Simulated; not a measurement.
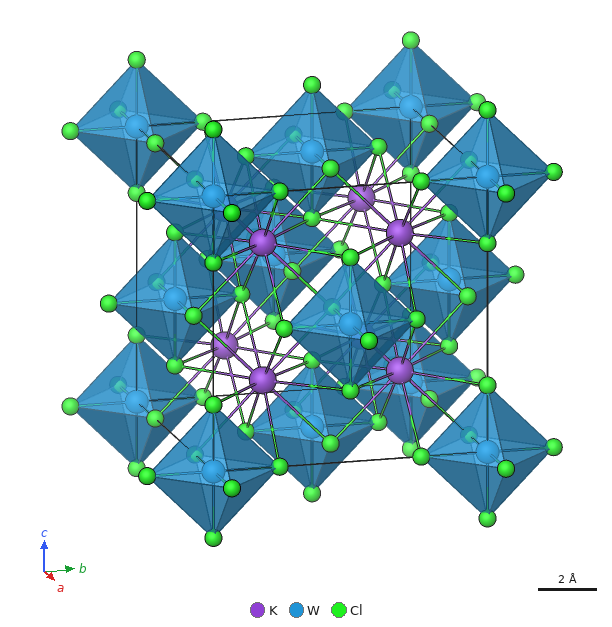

The image is a polyhedral drawing of a crystal, viewed slightly off an axis. The parallelepiped is the conventional unit cell. Some atoms of the next cells are drawn as well.

Connected in the drawing: Cl–K up to 3.96 Å, Cl–W up to 3.00 Å (cut-off distances).

The composition is K2WCl6.

Question: To which atoms is each K bonded?

Answer: Twelve Cl in a cuboctahedral arrangement at about 3.5 Å.

Question: What are the neighbours of W?

Answer: Six Cl in an octahedral arrangement at about 2.4 Å.

Question: What extended units do the bonds make?

Answer: With all bonds counted the structure is a three-dimensional framework. Leaving out the bonds to K, what remains is separate WCl6 groups.

Question: State the type of polyhedra and their mode of sharing.

Answer: The polyhedra are WCl6 octahedra; they share no atoms with one another.

The starting point was a structure listed in the Materials Project. The geometry was optimised with DFT r2SCAN, scalar-relativistic, plane waves, PAW.

Time and hardware: the r2SCAN cell relaxation behind this (9 atoms in its input) took 9.7 min on one thread of Arm Neoverse V1, with a peak memory of 1.5 GiB. Launch command: `dft run input.yaml --threads 1 --pin off --max-ram 2560MiB --backend cpu --events-out ev --progress --plain --runs-dir out`. The host was shared, and the program was a development build.
